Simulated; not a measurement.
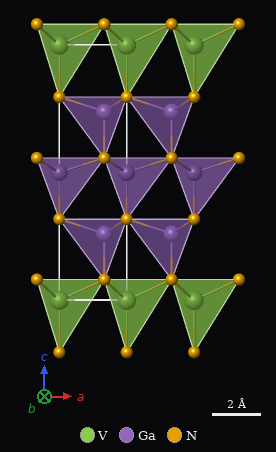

A crystal of VGa$_{3}$N$_{4}$ (a generated structure, set up in P3m1) (coarse preliminary run), before the relaxation. A polyhedral model of the cell of the calculation, repeated 2 × 1 × 1 with one cell outlined, seen along the b axis.

Case: In → V on all its sites, cell and atoms relaxed.

Level of theory: DFT r2SCAN, scalar-relativistic, plane waves, PAW.

Input file:
```yaml
crystal:
  lattice:
    - [3.2958449348, 0.0, 0.0]
    - [-1.6479224674, 2.8542854405, 0.0]
    - [0.0, 0.0, 10.8137335277]
  atoms:
    - { symbol: V, position: [0.0, 0.0, 0.9981797115], spin: 1.85 }
    - { symbol: Ga, position: [0.6666666667, 0.3333333333, 0.259485315] }
    - { symbol: Ga, position: [0.6666666667, 0.3333333333, 0.7377092299] }
    - { symbol: Ga, position: [0.0, 0.0, 0.4984600077] }
    - { symbol: "N", position: [0.6666666667, 0.3333333333, 0.0800988601], spin: -0.17 }
    - { symbol: "N", position: [0.6666666667, 0.3333333333, 0.555974854] }
    - { symbol: "N", position: [0.0, 0.0, 0.3167826188] }
    - { symbol: "N", position: [0.0, 0.0, 0.795110403] }
basis:
  ecutwfc: 500
kpoints:
  mp_grid: { grid: [6, 6, 2] }
hamiltonian:
  xc: r2scan
scf:
  occupations: { method: gaussian, width: 0.1 }
output:
  forces: true
  stress: true
  eigenvalues: true
  populations: true
magnetization:
  spin_polarized: true
relax:
  adjacent_minimum: "off"
  f_tol: 0.05
  max_steps: 60
  cell: { stress_tol: 0.5 }
```

Launched with:
```bash
dft run input.yaml --threads 2 --pin off --max-ram 5120MiB --backend cpu --events-out ev --progress --plain --runs-dir out
```

> Where does the relaxation end?

The atom that moves furthest relative to the cell is N5 (0.19 Å along −c). By element the largest moves are N 0.19 Å, Ga 0.12 Å, V 0.04 Å. Cell: a = b 3.296 → 3.200 Å (−2.9 %), c 10.814 → 10.389 Å (−3.9 %). Volume −9.5 %. Near-neighbour distances that change, for instance: V1–N8 2.196 → 2.015 Å, V1–N5 2.099 → 1.949 Å, Ga2–N7 2.001 → 1.947 Å, Ga2–N5 1.940 → 1.968 Å. Among the angles between lasting bonds that change: V1–N5–V1 103.5° → 110.3°, N5–V1–N5 103.5° → 110.3°, V1–N5–Ga2 115.0° → 108.6°. The space group stays P3m1 (No. 156). The energy falls by 113 meV per atom in 5 accepted moves (6 points after the start). Largest force component: 2.8 eV/Å at the start, 0.0057 eV/Å at the end. Pressure: −15.13 GPa at the start and −0.03 GPa at the end. At 1 point the geometry stayed and the basis and grid were re-selected for the new cell (energy shift of 0.6 meV per atom at most each time). The run took 120 s on 2 threads of Oxide Virtual Turin-like Processor (Zen 5), with other jobs on the host, peak memory 0.69 GiB.

Step by step:

| step | E − E(0), meV/atom | largest force component, eV/Å | pressure, GPa | volume, Å³/atom | note |
| --- | --- | --- | --- | --- | --- |
| 0 | 0.00 | 2.7556 | -15.13 | 12.716 |  |
| 1 | -106.31 | 0.7765 | -4.13 | 11.778 |  |
| 2 | -112.71 | 0.3028 | 0.63 | 11.478 |  |
| 3 | -113.66 | 0.1150 | 0.02 | 11.512 |  |
| 4 | -113.72 | 0.0890 | 0.03 | 11.510 |  |
| 5 | -113.76 | 0.0057 | -0.01 | 11.513 |  |
| 6 | -113.17 | 0.0057 | -0.03 | 11.513 | same geometry, new basis |

The end point in the same view:

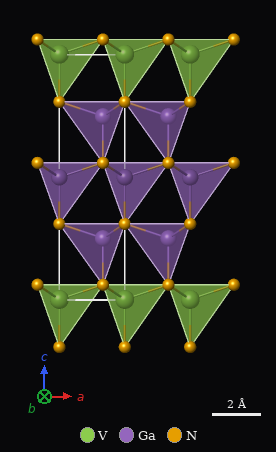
